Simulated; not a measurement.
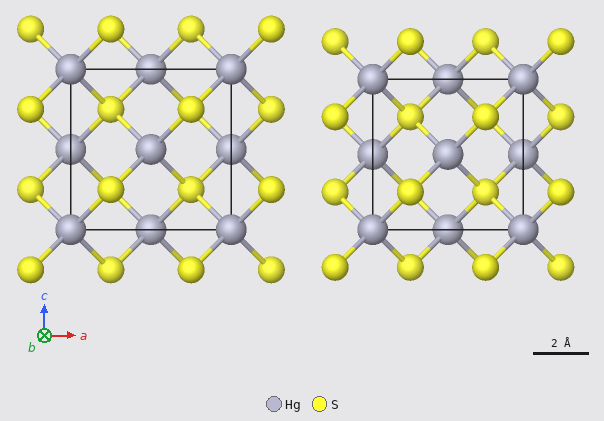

Two geometries of a crystal of HgS (a generated structure, set up in F-43m) (coarse preliminary run), drawn at one scale. One is the start of a relaxation, the other its converged end. Style: ball-and-stick. Shown: the conventional cell (4 times the calculation's cell), along the b axis. Lengths and directions refer to the drawn axes.

All numbers below come from an electronic-structure code, DFT PBEsol, scalar-relativistic, plane waves, PAW. Settings: plane-wave cutoff 420 eV; k-point mesh 6 × 6 × 6; occupations gaussian; smearing width 0.1 eV; no spin polarisation; cell and atoms relaxed; force threshold 0.05 eV/Å; at most 60 steps.

Q: Which of the two is the end point?

A: The left one is the relaxed one. Case: Zn → Hg on all its sites, cell and atoms relaxed. Over 3 accepted moves (4 points after the start) the energy falls by 216 meV per atom. All forces vanish by symmetry, so only the cell relaxes. The pressure goes from 18.70 to 0.03 GPa. At 1 point the geometry stayed and the basis and grid were re-selected for the new cell (energy shift of 0.9 meV per atom at most each time). No atom moves by more than 0.005 Å relative to the cell. The volume changes by +21.3 %, with a = b = c 5.510 → 5.876 Å (+6.6 %). Some distances before and after: Hg–S 2.386 → 2.544 Å. The space group stays F-43m (No. 216).

Run time: the PBEsol cell relaxation behind this (2 atoms in its input) needed 11 s (wall time) on one thread (processor not recorded). The program was a development build.
